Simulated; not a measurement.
```
Ta N
1.0
     4.39296    0.00000    0.00000
     0.00000    4.39296    0.00000
     0.00000    0.00000    4.39296
Ta N
4 4
Direct
  0.50000 0.00000 0.00000
  0.00000 0.50000 0.00000
  0.00000 0.00000 0.50000
  0.50000 0.50000 0.50000
  0.00000 0.00000 0.00000
  0.50000 0.50000 0.00000
  0.50000 0.00000 0.50000
  0.00000 0.50000 0.50000
```

Space group Fm-3m; a cell that goes back to a database of computed crystals (as listed there, or changed since), not necessarily the ambient phase; computed pressure about 6 GPa in this cell.

Method: Kohn-Sham DFT of a periodic cell, PBE, built-in PAW.

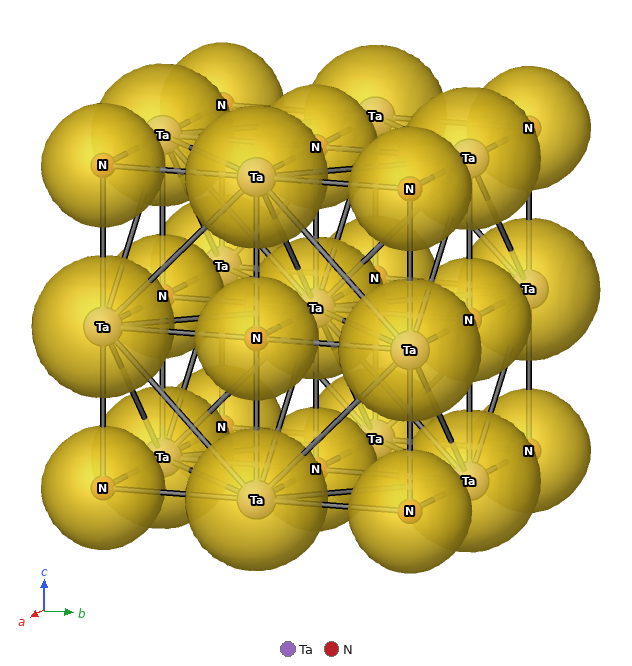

TaN. Isosurface of the valence electron density at 0.8 e/Å³ (yellow), seen slightly off an axis. Sticks mark near contacts.

Core electrons are frozen (PAW), and the valence fields are smoothed inside the atomic spheres.

How is the density connected at this value?

Answer. At this value the density breaks into separate islands; it holds about 70 % of the electrons treated as valence (semicore included). It bridges none of the near contacts. It is pinched off along the sampled Ta–N (2.20 Å) and Ta–Ta (3.11 Å) contacts. On the grid the lowest density along these lines, outside the cores, is 0.54 e/Å³ (Ta–N, 2.20 Å) and 0.24 e/Å³ (Ta–Ta, 3.11 Å).

The PBE single point behind this (2 atoms in its input) took 1.1 s of wall time on 2 threads of Arm Neoverse V1, with a peak memory of 0.28 GiB. Launch command: `dft run input.yaml --threads 2 --pin off --max-ram 5632MiB --backend cpu --events-out ev --progress --plain --runs-dir out`. The host was shared, and the program was a development build.
